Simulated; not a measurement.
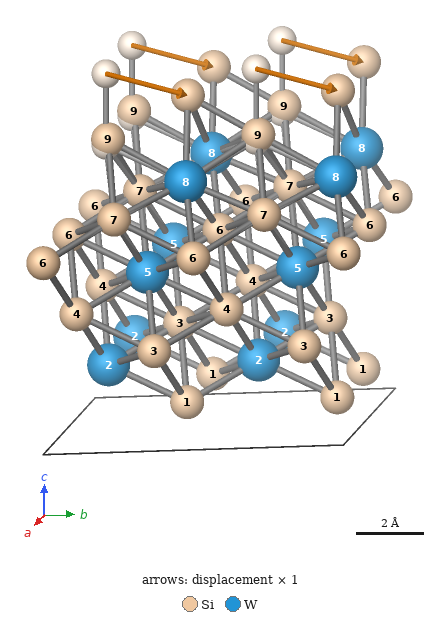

This is a constrained relaxation of a slab of composition Si₇W₃ (cut from the I4/mmm phase). The starting structure is drawn faded, the final one solid; orange arrows show the displacements, at their true length.

Style: ball-and-stick. Shown: the 2 × 2 repeat of the cell, outlined in the plane, without the vacuum, slightly off an axis.

Case: Si put at a top Si site. The slab is the (1 0 1) face of Si2W with Si on it. 4 atoms are held fixed.

All numbers below come from DFT PBEsol, scalar-relativistic, plane waves, PAW.

Input
```yaml
crystal:
  lattice:
    - [3.2024995622, 0.0, 0.0]
    - [-1.6012497811, 4.2232001613, 0.0]
    - [0.0, 0.0, 26.9092506114]
  atoms:
    - { symbol: Si, position: [0.4301706655, 0.860341331, 0.3158765037] }
    - { symbol: W, position: [0.1437589313, 0.2875178626, 0.3527131646] }
    - { symbol: Si, position: [0.8573471971, 0.7146943943, 0.3895498253] }
    - { symbol: Si, position: [0.5739295968, 0.1478591936, 0.4260013975] }
    - { symbol: W, position: [0.2864726639, 0.5728754132, 0.4627559928] }
    - { symbol: Si, position: [0.0007512532, 0.0014566032, 0.5000789027] }
    - { symbol: Si, position: [0.714878813, 0.4290563263, 0.5379624451] }
    - { symbol: W, position: [0.4249673995, 0.8495558617, 0.5702575827] }
    - { symbol: Si, position: [0.1348209308, 0.2685091698, 0.6061027524] }
    - { symbol: Si, position: [0.1348209308, 0.2685091698, 0.6886022628] }
basis:
  ecutwfc: 420
kpoints:
  mp_grid: { grid: [10, 7, 1] }
hamiltonian:
  xc: pbesol
scf:
  occupations: { method: gaussian, width: 0.1 }
output:
  forces: true
  eigenvalues: true
  write_density: true
  write_potential: true
  elf: true
  volumetric_format: npy
relax:
  adjacent_minimum: "off"
  f_tol: 0.03
  max_steps: 70
  constraints: [{ sites: [0, 1, 2, 3] }]
efield:
  axis: 3
  dipole_correction: true
  ramp_width: 0.04
```

Command:
```bash
dft run input.yaml --threads 2 --pin off --max-ram 5120MiB --backend cpu --events-out ev --progress --plain --runs-dir out
```

Describe the change and its energy.

Answer. After 23 accepted moves (24 points after the start) the energy has fallen by 1.430 eV per cell of the calculation. The largest force component left free by the constraints goes from 1 to 0.016 eV/Å. 1 step only repeated the SCF at the same geometry. The largest move is that of Si10, 2.83 Å at 70° to the normal (−c side). By element the largest moves are Si 2.83 Å, W 0.01 Å. The cell stays as it was. Some distances before and after: Si9–Si10 5.033 → 2.417 Å, W8–Si10 5.141 → 2.749 Å, W8–Si10 (another image) 4.020 → 2.752 Å, Si9–Si10 (another image) 3.897 → 2.811 Å. New near contacts form, among them: Si9–Si10 (5.03 → 2.42 Å), W8–Si10 (4.02 → 2.75 Å), W8–Si10 (5.14 → 2.75 Å). Bond angles that change, for instance: Si7–Si9–W8 107.9° → 100.8°, W8–Si9–W8 120.2° → 115.5°, W8–Si9–W8 76.9° → 73.0°.

Limits of the set-up: the periodic images lie only 3.2 Å apart, so the values are limited by the cell's size.

Cost: the PBEsol relaxation behind this (10 atoms in its input) needed 5.7 min of wall time on 2 threads of AMD EPYC 9R45 (Zen 5), with a peak memory of 0.9 GiB. The host was shared with other jobs. The program was a development build.
